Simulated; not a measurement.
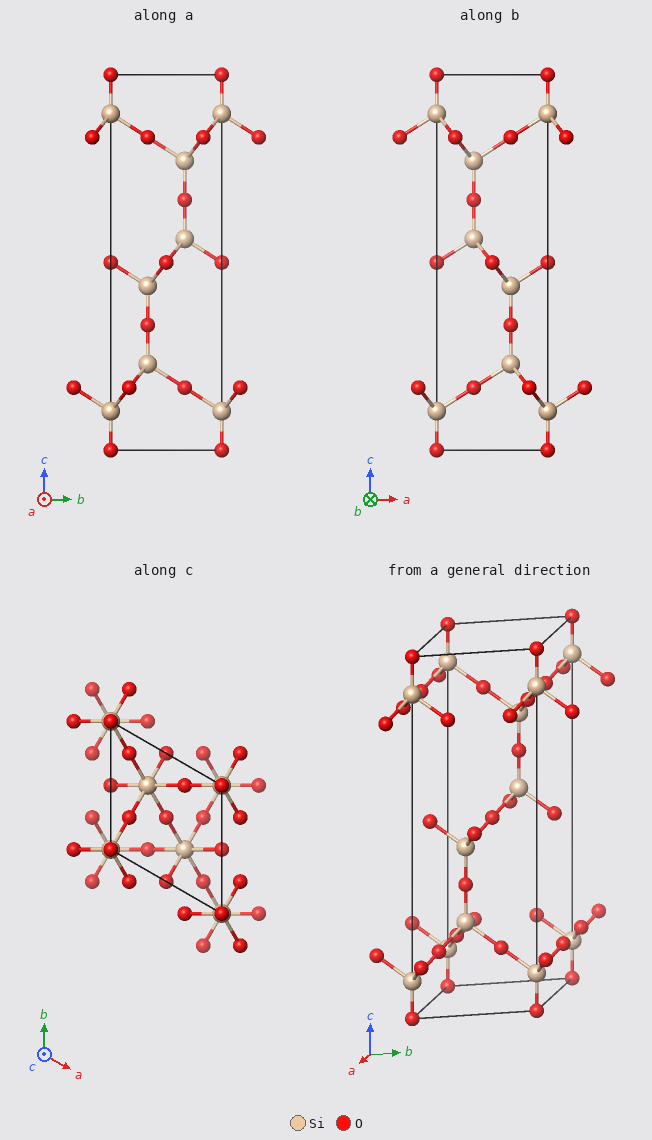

This ball-and-stick model is shown along the a axis, along the b axis, along the c axis and from a general direction. The edges of the conventional unit cell are marked. A few atoms beyond the faces are included.

Contacts drawn as bonds: O–Si up to 2.05 Å (cut-off distances).

The composition is SiO2.

What is the coordination of Si?

Answer. Each Si has four O.

Describe the environment of the O atoms.

Answer. Each O has two Si in a linear arrangement.

How do the bonded atoms link up through the crystal?

Answer. The bonds build a three-dimensional framework.

Starting structure: a structure as deposited in the Crystallography Open Database. The cell was then strained or its atoms displaced on purpose. It was the input of a calculation with the program.

At this level of theory the cell isn't at rest (compressed, at 41 GPa and force components up to 9.7 eV/Å), so its distances can differ from those at equilibrium, the more so the softer the solid.

Run time: the PBE single point behind this (6 atoms in its input) took 1.8 s of wall time on one thread (processor not recorded). Command: `dft run input.yaml --threads 1 --pin off --max-ram 1331MiB --backend cpu --events-out ev --progress --plain --runs-dir out`. The program was a development build.
